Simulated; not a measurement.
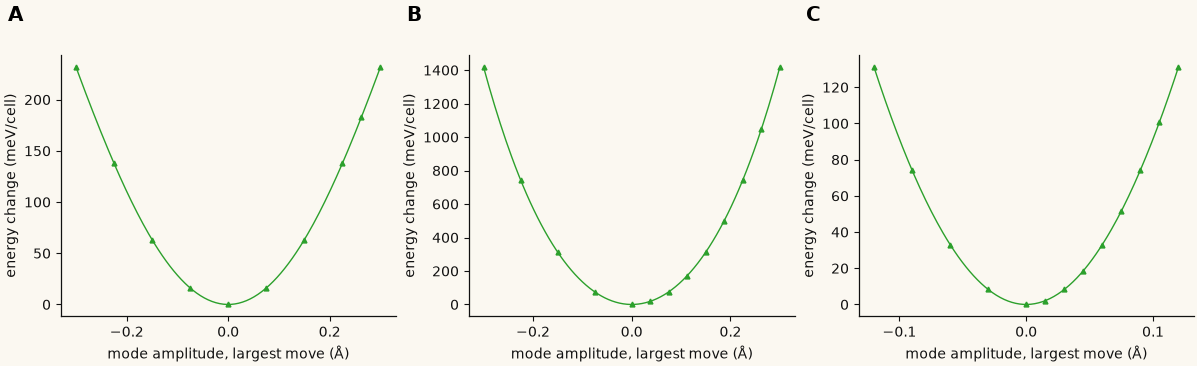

Each panel shows the energy change against mode amplitude for one of these solids: Al₂Cu, Fm-3m (No. 225), 15.7 Å³/atom; Cu, P6_3/mmc (No. 194), 11.5 Å³/atom; GaN, F-43m (No. 216), 11.4 Å³/atom.

Method: a normal mode of the cell frozen into a crystal at growing amplitude, by plane-wave density functional theory with PAW datasets, free energies less that of the undisturbed cell, pressure positive in compression; scalar-relativistic. Level: r2SCAN, no spin polarisation.

Match the panels to the solids.

Answer. A is Cu (energy change from 0.0 meV/cell to 231.7 meV/cell); B is Al₂Cu (energy change from 0.0 meV/cell to 1417.8 meV/cell); C is GaN (energy change from 0.0 meV/cell to 131.1 meV/cell).

Time and hardware: 24 of the runs behind this (r2SCAN single point) took 4.6 s to 3.9 min of wall time each (median 44 s), on 1 to 2 threads of various Intel Xeon processors. Shared hosts; development build.
